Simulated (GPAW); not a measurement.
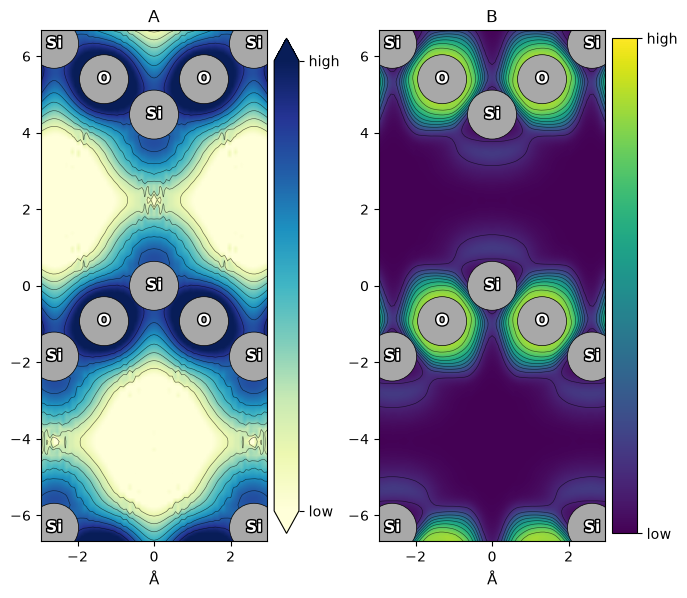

SiO₂: 2 fields on the (110) plane of the conventional cell, with unlabelled colour scales. Grey discs cover the atomic cores.

Space group I4/mmm; a cell that goes back to a database of computed crystals (as listed there, or changed since), not necessarily the ambient phase; not relaxed (largest force 0.4 eV/Å); computed pressure about 6 GPa in this cell.

All numbers below come from GPAW, Kohn-Sham DFT of a periodic cell, PBE, GPAW PAW data sets (gpaw-data 1.2.1).

Match the panels to the quantities (electron localisation function and valence pseudo-density).

Answer. Panel A: valence pseudo-density. Panel B: electron localisation function. From the grid: Si–O (1.60 Å): ρ is about 1.3 e/Å³ halfway; the ELF peaks at about 0.85 between the atoms; a shared but strongly polarised pair.

Run time: the PBE single point behind this (12 atoms in its input) needed 11 min on one thread of Intel Xeon at 2.7 GHz. The host was shared, so the time is rough.
